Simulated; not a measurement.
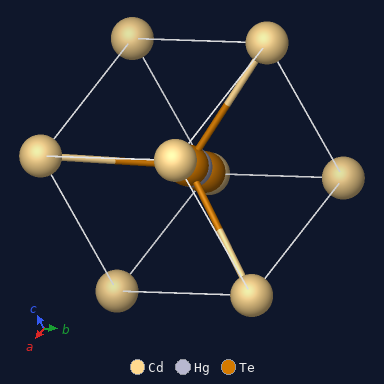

System: CdHgTe₂, space group R3m (No. 160). The picture shows the cell.

Starting cell:
```yaml
crystal:
  lattice:
    - [2.29951, 1.32762, 7.49501]
    - [-2.29951, 1.32762, 7.49501]
    - [0.00000, -2.65524, 7.49501]
  atoms:
    - { symbol: Cd, position: [0.99974, 0.99974, 0.99974] }
    - { symbol: Hg, position: [0.49996, 0.49996, 0.49996] }
    - { symbol: Te, position: [0.12489, 0.12489, 0.12489] }
    - { symbol: Te, position: [0.62541, 0.62541, 0.62541] }
```

Method: all atoms of one element of a crystal moved along a line, all else fixed, by plane-wave density functional theory with PAW datasets, free energies less that of the undisturbed cell; scalar-relativistic. Level: PBEsol, no spin polarisation.

```
       setting                              value
   wave cutoff                             420 eV
        k mesh                           12×12×12
   occupations                           Gaussian
smearing width                            0.15 eV
       k shift             (0, 0, 0) (mesh steps)
         start                            relaxed
 moved element                                 Cd
     direction  (0, 1, 0) (Cartesian unit vector)
```

Predict the energy change and force along the direction (sum over moved atoms) against displacement. The displacement takes the values −0.500, −0.250, 0.000, 0.125, 0.375 Å.

The energy rises on both sides of the starting structure, which is therefore the lowest of these points. The energy change is 0.9125 eV/cell at displacement −0.500 Å and 0.2238 eV/cell at 0.375 Å; the lowest computed point is at displacement 0.000 Å (0.0000 eV/cell), and no other minimum shows. The force along the direction (sum over moved atoms) falls from 4.76 eV/Å at displacement −0.500 Å to −1.03 eV/Å at 0.375 Å, and changes sign near 0.00 Å.

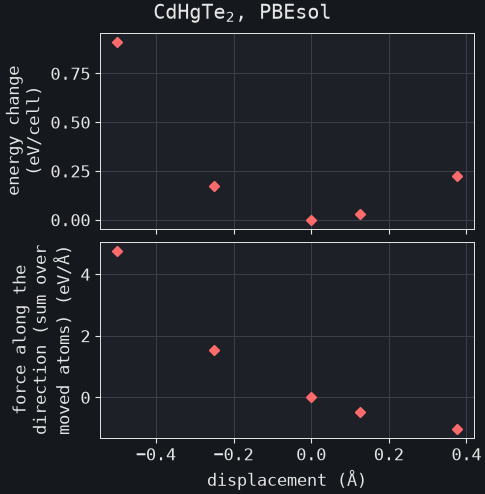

Timing: 5 of the runs behind this (PBEsol single point; inputs of 4 atoms) took 25 to 64 s of wall time each (median 64 s), on one thread of AMD EPYC 9R45 (Zen 5). Launch command: `dft run input.yaml --threads 1 --pin off --max-ram 2560MiB --backend cpu --events-out ev --progress --plain --runs-dir out`. The hosts were shared, so the times are rough. The program was a development build.
